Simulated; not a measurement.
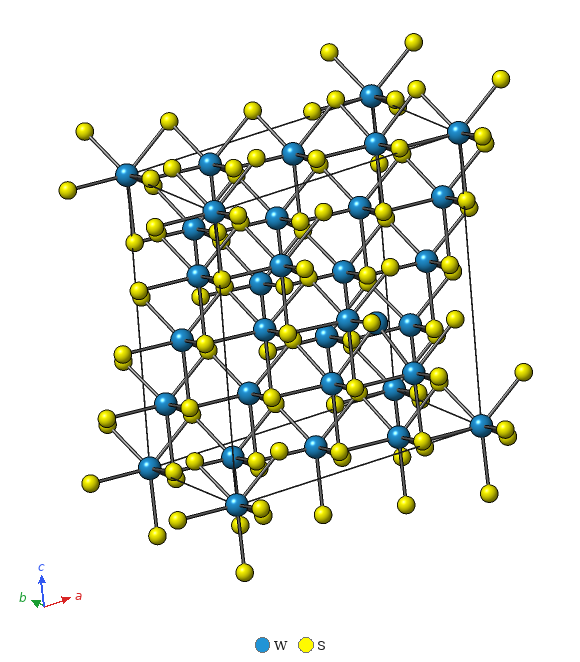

Drawn in the ball-and-stick manner and seen slightly off an axis. The wireframe shows the simulation cell. A few atoms beyond the faces are included. Cell: a = 10.491 Å, b = 10.491 Å, c = 10.491 Å, α = 74.85°, β = 74.85°, γ = 74.85°.

Characterise what is shown.

- The formula is W17S31.
- Space group R3m (No. 160), lattice rhombohedral (trigonal R).
- Counting shared atoms by their share gives 17 W, 31 S, or 48 atoms.
- Taking every contact within bonding distance, one finds W 3 to 6 (mean 5.8) and S 3. Some metal-metal contacts may not be counted.

Starting structure: a structure listed in the Materials Project, repeated into a supercell with a point defect put in. The atoms were relaxed in a fixed cell with DFT PBE, scalar-relativistic, plane waves, PAW.

A run of the PBE relaxation behind this (48 atoms in its input) needed 3.3 min (wall time) on 4 threads of Intel Xeon Platinum 8559C (Emerald Rapids), with a peak memory of 4.7 GiB. The host was shared, and the program was a development build.
